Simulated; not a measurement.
MgB2: single-point calculation

The run: single-point calculation of MgB2 (P6/mmm, 3 atoms in the cell). Method and program: DFT, r2SCAN, plane waves, PAW, no spin polarisation.

The structure derives from an entry of the Crystallography Open Database. Figures and captions count atoms from 1; the log counts them from 0 in places.

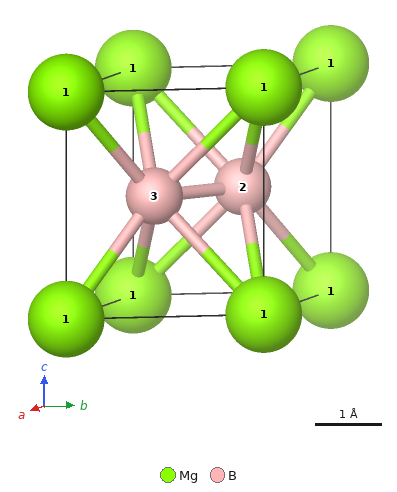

Figure 1. The input geometry (ball-and-stick view of the cell of the calculation, seen slightly off an axis; atoms are numbered from 1 in the order of the input). An atom can appear more than once, as a periodic image. Near neighbours in the periodic cell (some may lie outside the picture): Mg has 12 B at 2.49 Å; B has 3 B at 1.77 Å and 6 Mg at 2.49 Å.

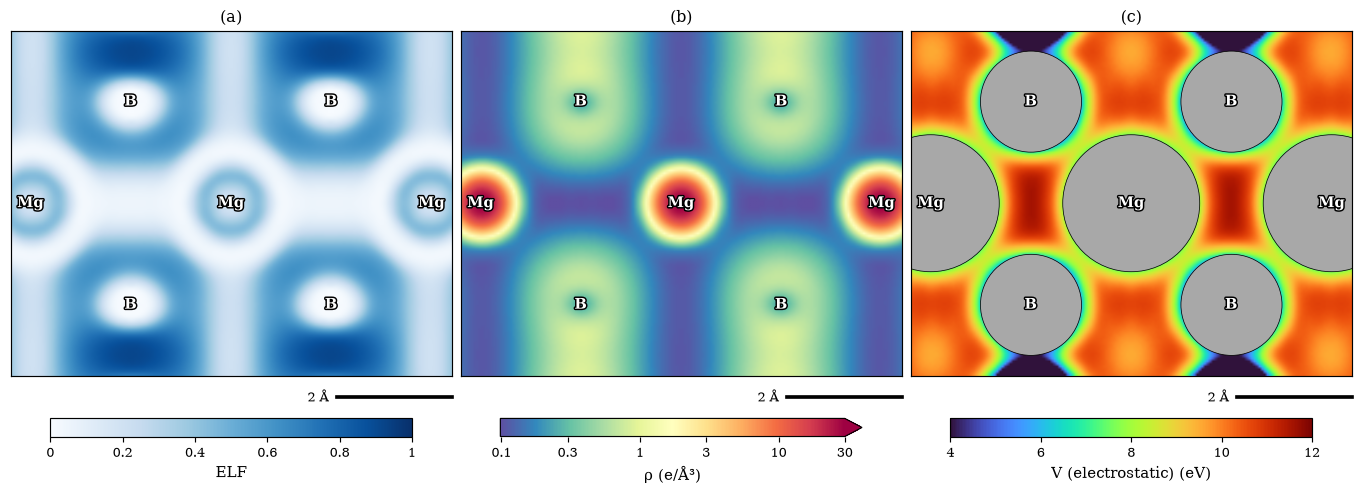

Figure 2. (a) electron localisation function; (b) valence electron density; (c) electrostatic potential energy of an electron on the (110) plane of the conventional cell. Grey discs, where drawn, cover atomic cores. The section cuts through Mg and B sites. Mg–B (2.49 Å): ρ is about 0.21 e/Å³ halfway; the ELF is about 0.40 at the midpoint. Away from the nuclei the density in this plane falls to 0.1 e/Å³ at its lowest. Outside the cores the potential energy rises away from the atoms and is highest about 1.7 Å from the nearest atoms; outside the discs it spans about 7 eV, and its zero is arbitrary. The fields are those of the smooth PAW valence density.

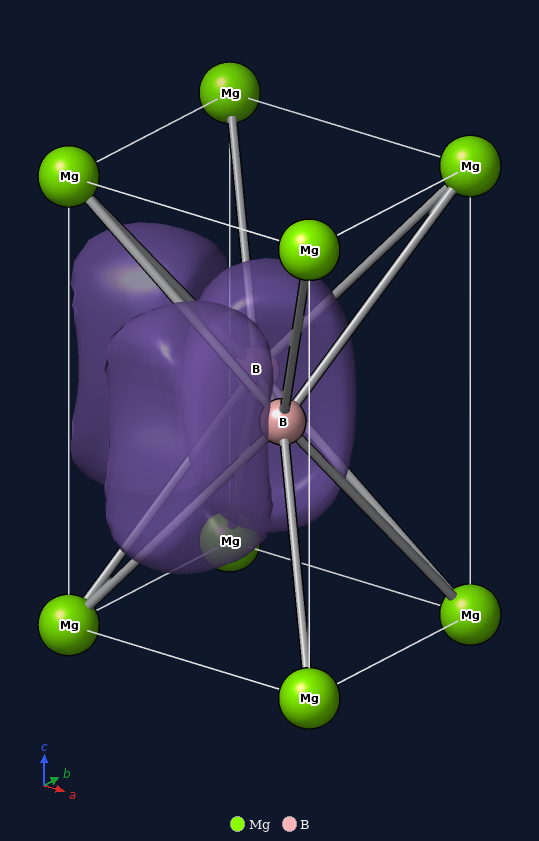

Figure 3. Isosurface of the electron localisation function at 0.65 (purple), seen slightly off an axis. Only the valence region is drawn (cores and ρ < 0.01 e/Å³ removed). Sticks mark near contacts. The outline is the cell set on symmetry axes. The ELF exceeds this value in three regions between bonded B–B atoms (shared pairs), counted in one cell of 3 atoms.  Values along some short contacts: Mg–B (2.49 Å): the ELF is about 0.40 at the midpoint.

The input that produced these results follows, with the program's output.

The input
```yaml
crystal:
  lattice:
    - [3.072148008315, -2.886758726671e-11, 0.0]
    - [-1.536074004133, 2.660558219401, 0.0]
    - [0.0, 0.0, 3.4993583942]
  atoms:
    - { symbol: Mg, position: [0.0, 0.0, 0.0] }
    - { symbol: B, position: [0.3333333333333, 0.6666666666667, 0.5] }
    - { symbol: B, position: [0.6666666666667, 0.3333333333333, 0.5] }
basis:
  ecutwfc: 500
  ecutrho_ratio: 4
  precision: f64
kpoints:
  mp_grid: { grid: [12, 12, 10] }
hamiltonian:
  xc: r2scan
scf:
  occupations: { method: gaussian, width: 0.05 }
  eigensolver: { kind: davidson }
output:
  forces: true
  stress: true
  write_density: true
  write_potential: true
  elf: true
  volumetric_format: npy
```

Launch command:
```bash
dft run input.yaml --threads 4 --pin off --max-ram 7168MiB --backend cpu --events-out ev --progress --plain --runs-dir out
```

Log
```
Engine: dft, x86_64-unknown-linux-gnu
Pseudopotentials: kind: paw
Pseudopotential: Mg, paw, valence charge 10, recommended cutoff 500 eV (meta_gga), Mg.paw
Pseudopotential: B, paw, valence charge 3, recommended cutoff 500 eV (meta_gga), B.paw
Functional definition: r2SCAN
  parameter k0 = 0.174
  parameter k1 = 0.065
  parameter a1 = 4.9479
  exchange = r2scan_x(k0 = k0, k1 = k1, a1 = a1)
  correlation = r2scan_c
Crystal: 3 atoms, lattice volume = 28.602 Å³
Basis set: ecut = 500 eV, 745 PW (Γ), exchange–correlation on 96×96×108 points (64 copies of the dense FFT grid, shifted against one another)
Bands: 12, of which v1, the nominal top of the filled ones, is band 8 counted from 1 (7 counted from 0)
Symmetry: 24 space group operations
Space group: P6/mmm (ITA 191), of the structure as read, at distance tolerance 3.1e-5 Å
k-points: 114 of 1440
Non-local potential: Mg, projectors of the file, l = 0: 3, l = 1: 2, l = 2: 1
Non-local potential: B, projectors of the file, l = 0: 2, l = 1: 2, l = 2: 1
PAW form: soft (Blöchl's): semilocal exchange-correlation on the pseudo side does not see the compensation charge
PAW frozen core: Mg, regenerated for the run's functional (the file was generated under x = pbe(κ = 0.804, μ = 0.2195149727645171), c = pbe(β = 0.06672455060314922))
PAW frozen core: B, regenerated for the run's functional (the file was generated under x = pbe(κ = 0.804, μ = 0.2195149727645171), c = pbe(β = 0.06672455060314922))
PAW one-centre angular grid: Mg, 302 points (default); XC on 224 Gauss nodes
PAW one-centre angular grid: B, 302 points (default); XC on 160 Gauss nodes
Initial density: superposition of atomic densities (neutral atoms: chi_scale 0, normalization atom), corrected by the library's trained network
Initial wavefunctions: pseudopotential atomic-orbital guess
Functional: x = r2scan, c = r2scan; τ floored in thin density (d = 2e-4 eV/Å³)
SCF iter   1: F=—  HF=-2239.992282 eV  |F-HF|=—  |Δ(HF+E_count)|=         —  Δρ=7.19e-3  dr2=4.85e-3  dr2_τ=2.25e-1  ethr=1.77e-3  ⟨swp⟩=8.1  Hψ=6478  notcnv=0
preconditioner: auto → none  [insulator: Δε(μ)=0.052 eV  Ē_g=12.080 eV  σ=0.050 eV  W_gap=0.51  n_scr=8 (ndim 8)  ℏωp=19.6 eV  f_vac=0.000  D(μ)=0.41/eV (n_scr^D=0)  ε∞_Penn≈3.6]
SCF iter   2: F=—  HF=-2240.055511 eV  |F-HF|=—  |Δ(HF+E_count)|=   6.32e-2  Δρ=3.36e-3  dr2=1.79e-3  dr2_τ=3.66e-5  ethr=3.03e-5  ⟨swp⟩=3.7  Hψ=3981  notcnv=0  defer=12
iter 3 solved again at ethr=1.06e-6 eV; its pass at ethr=1.12e-5 eV (dr2=1.70e-4 eV) is discarded
SCF iter   3: F=—  HF=-2240.056049 eV  |F-HF|=—  |Δ(HF+E_count)|=   5.38e-4  Δρ=8.84e-4  dr2=1.72e-4  dr2_τ=6.35e-6  ethr=1.06e-6  ⟨swp⟩=2.0  Hψ=4997  notcnv=0  defer=2
SCF iter   4: F=—  HF=-2240.056047 eV  |F-HF|=—  |Δ(HF+E_count)|=   2.45e-6  Δρ=1.45e-4  dr2=3.77e-6  dr2_τ=4.36e-7  ethr=1.06e-6  ⟨swp⟩=3.0  Hψ=2514  notcnv=0  defer=2
iter 5 did not close the SCF: its close was put off for the readings that it lacked (scf_convergence_deferred on its scf_iter line)
SCF iter   5: F=-2240.056050 eV  HF=-2240.056050 eV  |F-HF|=1.13e-7  |Δ(HF+E_count)|=   2.89e-6  Δρ=2.34e-5  dr2=6.77e-8  dr2_τ=7.21e-9  ethr=2.36e-8  ⟨swp⟩=3.0  Hψ=2678  notcnv=0  defer=2
SCF iter   6: F=-2240.056050 eV  HF=-2240.056050 eV  |F-HF|=6.29e-10  |Δ(HF+E_count)|=   1.43e-7  Δρ=5.32e-6  dr2=3.76e-9  dr2_τ=4.57e-10  ethr=4.23e-10  ⟨swp⟩=4.0  Hψ=3342  notcnv=0  defer=2
the search or the solves at the SCF's close seem to have found levels that the self-consistency loop had missed (the run counts 5). By its estimate they hold under 1e-12 electrons; where the run keeps them, the occupations were computed again with them
SCF 1 converged in 6 iterations: F = -2240.056050 eV  dr2 = 3.76e-9
  Residual-converged pass: ⟨swp⟩=5.5  Hψ=4780  notcnv=0  max |occ|·‖R‖ = 9.9e-9 eV (tolerance 1.0e-8 eV)  dr2=3.75e-9  dr2_τ=4.52e-10  dr2_onsite=2.45e-9  max |Δocc| = 1.9e-8
  greatest PAW one-centre occupation: 1.000 electrons in one spin orbital (limit 2), on the Mg atom at site 0 (counted from 0), in its partial waves of l = 0
SCF converged after 6 iterations
Free energy (F): -2240.056050 eV
Harris-Foulkes:  -2240.056050 eV  (|F-HF|=6.29e-10)
Internal energy: -2240.055299 eV  (E = F + TS)
E sigma→0 (E₀):  -2240.055675 eV
Entropy (-TS):   -0.000751 eV (-0.250 meV/atom)
Fermi energy:    9.381306 eV
--- Per-component energies (eV) ---
  E_band       = -307.735829
  E_kinetic    = 173.709795
  E_local      = -1515.124854  (includes V_loc(G=0)·N_el)
  E_nonlocal   = 117.937605
  E_hartree    = 540.101097
  E_xc         = -90.879307
  E_vxc        = -123.093450  (∫ρ·V_xc dr)
  E_paw        = -455.797062  (= ΣΔE_a)
  E_vpaw       = -47.844504  (= ΣTr[D̂ρ^β])
  E_aug_tail   = -0.000005  (compensation charges beyond the density's cutoff)
  E_vtau       = 6.476818  (kinetic-family band-sum trace: ∫τ·v_τ [+ j·A + Jᵃ·Aᵃ] dr)
  E_ewald      = -1009.939476
  E_core_change = -0.063092  (= ΣΔE_core)
  E_smearing   = -0.000751  (= −TS)
  E_closure    = -0.000000  (closes the sum)
  Σ components = -2240.056050   (vs F -2240.056050, Δ=0.00e0)
--- Forces (eV/Å), atoms counted from 1 ---
  atom   1  Mg     0.00000000     0.00000000     0.00000000
  atom   2  B      0.00000000     0.00000000     0.00000000
  atom   3  B     -0.00000000    -0.00000000     0.00000000
  max |Σ_I F_I| component: 5.55e-17 eV/Å
--- Stress (GPa, compression-positive) ---
       -0.068640       0.000000       0.000000
        0.000000      -0.068640       0.000000
        0.000000       0.000000       0.033414
  P = ⅓ Tr σ = -0.0346 GPa (-0.346 kbar)
--- Band table (eV; the first three rows and the last of 114) ---
  k-point 0: bands = ["-68.7555", "-33.8545", "-33.8545", "-33.8417", "-3.9219", "6.2753", "9.7693", "9.7693", "11.4593", "16.0605", "16.0605", "17.9751"]
  k-point 1: bands = ["-68.7555", "-33.8545", "-33.8545", "-33.8425", "-3.8314", "5.5899", "9.8054", "9.8054", "12.3686", "16.0874", "16.0874", "17.9799"]
  k-point 2: bands = ["-68.7554", "-33.8543", "-33.8543", "-33.8445", "-3.5715", "4.2624", "9.9025", "9.9025", "14.3665", "16.1599", "16.1599", "17.9929"]
  k-point 113: bands = ["-68.7513", "-33.8826", "-33.8826", "-33.8416", "2.4626", "2.4626", "3.9037", "7.2840", "7.2840", "13.6655", "22.0612", "22.1272"]
```

File rho_z.tsv
```
# z_ang	rho[e/angstrom^3]
# format = dft-planar-average/11
# lattice	3.072148008	-0.000000000	0.000000000
# lattice	-1.536074004	2.660558219	0.000000000
# lattice	0.000000000	0.000000000	3.499358394
# sites	3
# site	12	0.000000000	0.000000000	0.000000000
# site	5	0.000000000	1.773705480	1.749679197
# site	5	1.536074004	0.886852740	1.749679197
0.000000	1.645301e0
0.129606	1.457145e0
0.259212	1.015321e0
0.388818	5.750434e-1
0.518423	3.101876e-1
0.648029	2.225902e-1
0.777635	2.275684e-1
0.907241	2.645987e-1
1.036847	3.157473e-1
1.166453	3.750361e-1
1.296059	4.343767e-1
1.425665	4.838975e-1
1.555270	5.164037e-1
1.684876	5.312328e-1
1.814482	5.312328e-1
1.944088	5.164037e-1
2.073694	4.838975e-1
2.203300	4.343767e-1
2.332906	3.750361e-1
2.462511	3.157473e-1
2.592117	2.645987e-1
2.721723	2.275684e-1
2.851329	2.225902e-1
2.980935	3.101876e-1
3.110541	5.750434e-1
3.240147	1.015321e0
3.369753	1.457145e0
```

File v_z.tsv
```
# z_ang	v_es[eV]	v_tot[eV]
# format = dft-planar-average/11
# xc	r2scan
# density_cutoff_ev	2000
# datasets	Mg=:simpson_from_first_knot:soft:shift=0	B=:simpson_from_first_knot:soft:shift=0
# lattice	3.072148008	-0.000000000	0.000000000
# lattice	-1.536074004	2.660558219	0.000000000
# lattice	0.000000000	0.000000000	3.499358394
# sites	3
# site	12	0.000000000	0.000000000	0.000000000
# site	5	0.000000000	1.773705480	1.749679197
# site	5	1.536074004	0.886852740	1.749679197
0.000000	-3.286165e0	-1.335551e1
0.129606	-2.615602e0	-1.211729e1
0.259212	-7.799600e-1	-1.006466e1
0.388818	1.741373e0	-7.994475e0
0.518423	4.281760e0	-5.483535e0
0.648029	6.253266e0	-3.616925e0
0.777635	7.347611e0	-3.032517e0
0.907241	7.632120e0	-3.437688e0
1.036847	7.066597e0	-4.779966e0
1.166453	5.213044e0	-7.388067e0
1.296059	2.117852e0	-1.095740e1
1.425665	-1.384629e0	-1.479485e1
1.555270	-4.285026e0	-1.801185e1
1.684876	-5.888801e0	-1.979047e1
1.814482	-5.888801e0	-1.979047e1
1.944088	-4.285026e0	-1.801185e1
2.073694	-1.384629e0	-1.479485e1
2.203300	2.117852e0	-1.095740e1
2.332906	5.213044e0	-7.388067e0
2.462511	7.066597e0	-4.779966e0
2.592117	7.632120e0	-3.437688e0
2.721723	7.347611e0	-3.032517e0
2.851329	6.253266e0	-3.616925e0
2.980935	4.281760e0	-5.483535e0
3.110541	1.741373e0	-7.994475e0
3.240147	-7.799600e-1	-1.006466e1
3.369753	-2.615602e0	-1.211729e1
```

Results in brief

- outcome: converged
- space group (tolerance 0.01 Å): P6/mmm (191)
- electrons treated: 16
- free energy: −2240.0561 eV
- Fermi energy: 9.381 eV
- pressure: −0.03 GPa
- largest force (length of the vector): under 0.001 eV/Å
- hardware: 4 threads of AMD EPYC (Zen 5), 32 GiB of memory available, shared host
- wall time: 0.84 s (CPU time 2.8 s)
- peak memory: 0.45 GiB

Remarks

Settings noted for this run: scf.eigensolver.kind = "davidson", basis.precision = "f64".
